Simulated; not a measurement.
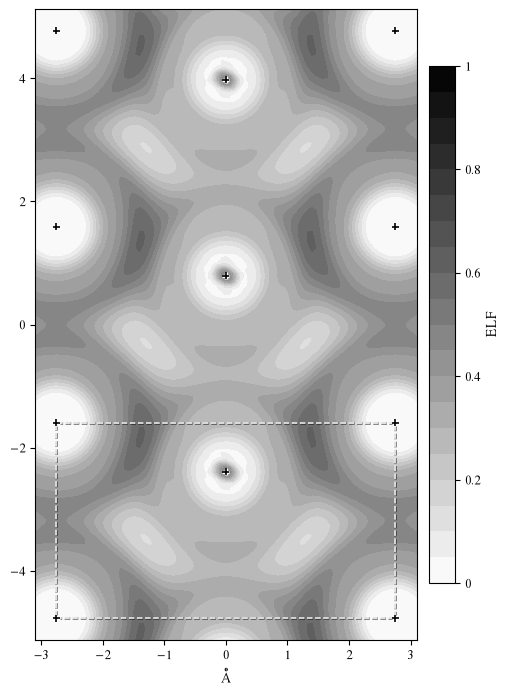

The ELF on a plane through atoms (crosses mark nuclei in the plane).

These are results of Kohn-Sham DFT of a periodic cell, PBEsol, built-in PAW, not measurements.

Candidates:
A. GaSb, a = 5.51 Å, b = 5.51 Å, c = 3.18 Å, α = 90.00°, β = 90.00°, γ = 90.00°. Space group I-4m2; a cell that goes back to a database of computed crystals (as listed there, or changed since), not necessarily the ambient phase; computed pressure about −3 GPa in this cell.
B. NaCl, a = 3.55 Å, b = 3.55 Å, c = 3.55 Å, α = 90.00°, β = 90.00°, γ = 90.00°. Space group Pm-3m; a cell that goes back to a database of computed crystals (as listed there, or changed since), not necessarily the ambient phase; computed pressure about −2 GPa in this cell.

> Which system is this?

Candidate A: GaSb on the (100) plane of the conventional cell, which holds Sb and Ga. Ga–Sb (2.87 Å): the ELF peaks at about 0.60 between the atoms. Sb–Sb (3.18 Å): the ELF is about 0.45 at the midpoint.

Time and hardware: of two timed runs behind this (PBEsol single point; inputs of 2 atoms), the shorter took 0.89 s of wall time and the longer 6.5 s, on 2 threads of Arm Neoverse V1. The hosts were shared, so the times are rough. The program was a development build.
